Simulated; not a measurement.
Start from this file.

```cif
data_structure
_symmetry_space_group_name_H-M 'P 1'
_symmetry_Int_Tables_number 1
_cell_length_a 3.8683
_cell_length_b 3.8683
_cell_length_c 5.0662
_cell_angle_alpha 90.000
_cell_angle_beta 90.000
_cell_angle_gamma 90.000
_cell_volume 75.81
loop_
_atom_site_label
_atom_site_type_symbol
_atom_site_fract_x
_atom_site_fract_y
_atom_site_fract_z
_atom_site_occupancy
Sn1 Sn 0.00000 0.50000 0.22878 1
Sn2 Sn 0.50000 0.00000 0.77122 1
O1 O 0.50000 0.50000 0.00000 1
O2 O 0.00000 0.00000 0.00000 1
```

### Summarise the structure in words.

It has the composition SnO. It is primitive tetragonal, space group P4/nmm (No. 129). In the cell are 2 Sn, 2 O, which makes 2 formula units. Sn is coordinated by four O at 2.25 Å. Each O has four Sn in a distorted tetrahedral arrangement at 2.25 Å. The bonds build SnO layers parallel to (001).

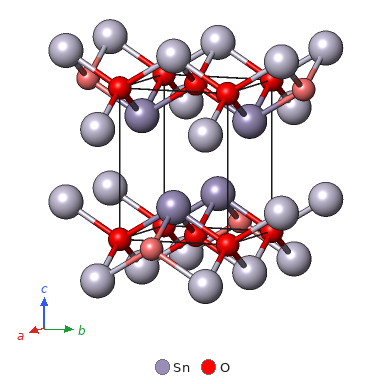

Drawn in the ball-and-stick manner and seen slightly off an axis. The conventional unit cell is outlined; an atom on or near a face, edge or corner is repeated at each equivalent position. Atoms just outside the outline that bond to atoms inside are added, in fainter colours.

Starting structure: a structure listed in the Materials Project. Earlier steps of the study, as a rule a relaxation of our own, may have changed the cell and positions, so they can lie some per cent off the listed ones. A calculation with the program used it as input.

Cost: a run of the PBE phonon calculation behind this took 2.4 min on 4 threads of Intel Xeon at 2.5 GHz (Skylake/Cascade Lake), with a peak memory of 1.3 GiB. Launch command: `dft run input.yaml --threads 4 --pin off --max-ram 10240MiB --backend cpu --events-out ev --progress --plain --runs-dir out`. The host was shared, and the program was a development build.
